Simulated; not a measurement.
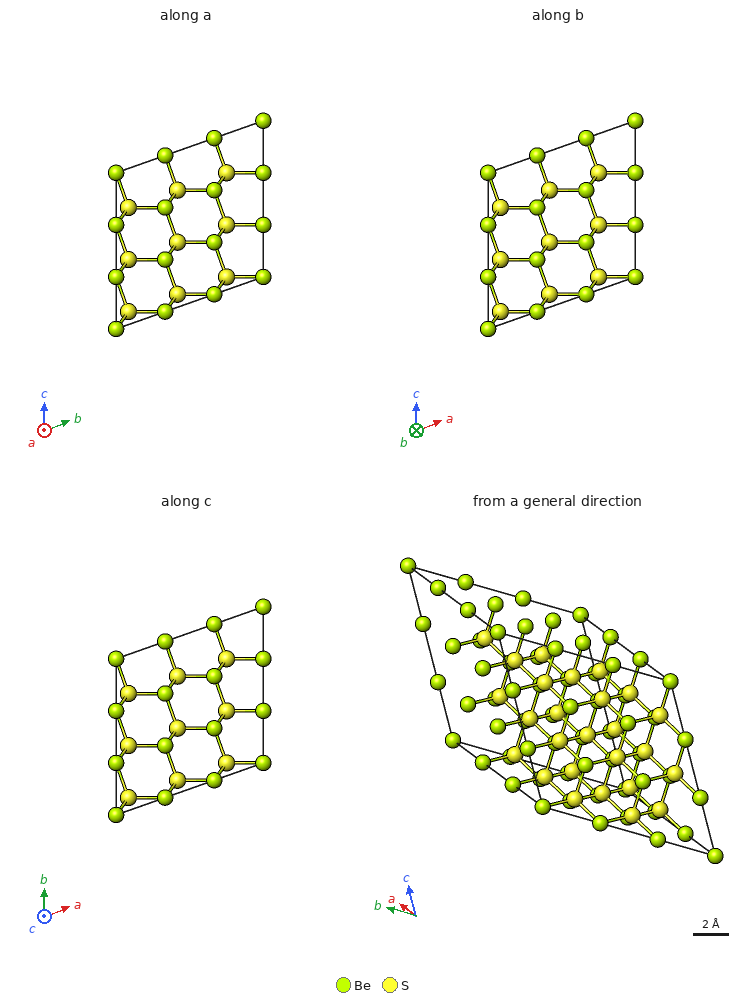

An orthographic ball-and-stick view of the structure, along the a axis, along the b axis, along the c axis and from a general direction. The wireframe shows the simulation cell.

Counted as bonded: Be–S up to 2.61 Å (cut-off distances).

The composition is Be27S26.

Q: What is S bonded to?

A: Four Be in a tetrahedral arrangement at about 2.1 Å.

Q: What extended units do the bonds make?

A: The bonds build a three-dimensional framework.

Provenance: a structure listed in the Materials Project, repeated into a supercell with a point defect put in. Earlier steps of the study may have refined or changed the cell and positions. A calculation with the program used it as input.

At this level of theory the cell isn't at rest (force components up to 1.2 eV/Å), so its distances can differ from those at equilibrium, the more so the softer the solid.

The run behind this (53 atoms in its input) needed 44 s of wall time on one thread of Arm Neoverse V2. The host was shared, so the time is rough. The program was a development build.
